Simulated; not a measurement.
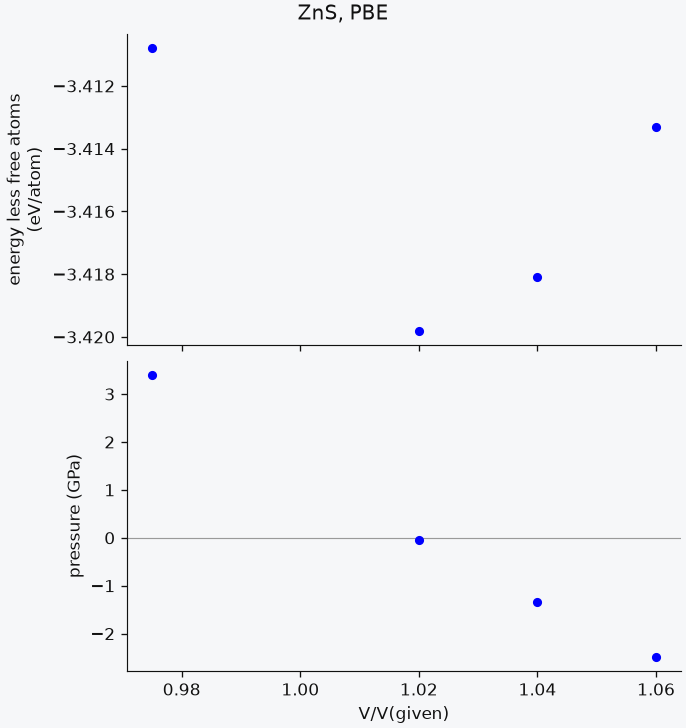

Plotted: energy less free atoms and pressure against V/V(given) for ZnS, space group F-43m (No. 216).

The given structure:
```cif
data_structure
_symmetry_space_group_name_H-M 'P 1'
_symmetry_Int_Tables_number 1
_cell_length_a 3.8250
_cell_length_b 3.8250
_cell_length_c 3.8250
_cell_angle_alpha 60.000
_cell_angle_beta 60.000
_cell_angle_gamma 60.000
_cell_volume 39.57
loop_
_atom_site_label
_atom_site_type_symbol
_atom_site_fract_x
_atom_site_fract_y
_atom_site_fract_z
_atom_site_occupancy
Zn1 Zn 0.00000 0.00000 0.00000 1
S1 S 0.75000 0.75000 0.75000 1
```

How it was computed, with an electronic-structure code: periodic Kohn-Sham DFT of a crystal at fixed atoms, scaled to the stated factor times the given cell; pressure positive in compression, energy less spherical unpolarised free atoms. Level: PBE.

- method: all-electron LAPW
- relativity: scalar
- k mesh: 8×8×8
- occupations: Fermi–Dirac
- smearing width: 0.01 eV
- basis error target: 0.25 (meV/atom)
- nucleus: Gaussian

V(given) is 19.78 Å³/atom.

The points at V/V(given) 1.000 and 1.010 are left out of the plot. What values does the calculation give there?

| V/V(given) | energy less free atoms (eV/atom) | pressure (GPa) |
| --- | --- | --- |
| 1.000 | −3.4182 | 1.386 |
| 1.010 | −3.4194 | 0.651 |

Time and hardware: 6 timed runs behind this (inputs of 2 atoms) took 13 to 27 s of wall time each (median 15 s), on one thread of Arm Neoverse V2. Launch command: `dft run input.yaml --threads 1 --pin off --max-ram 3072MiB --backend cpu --events-out ev --progress --plain --runs-dir out`. The hosts were shared, so the times are rough. The program was a development build.
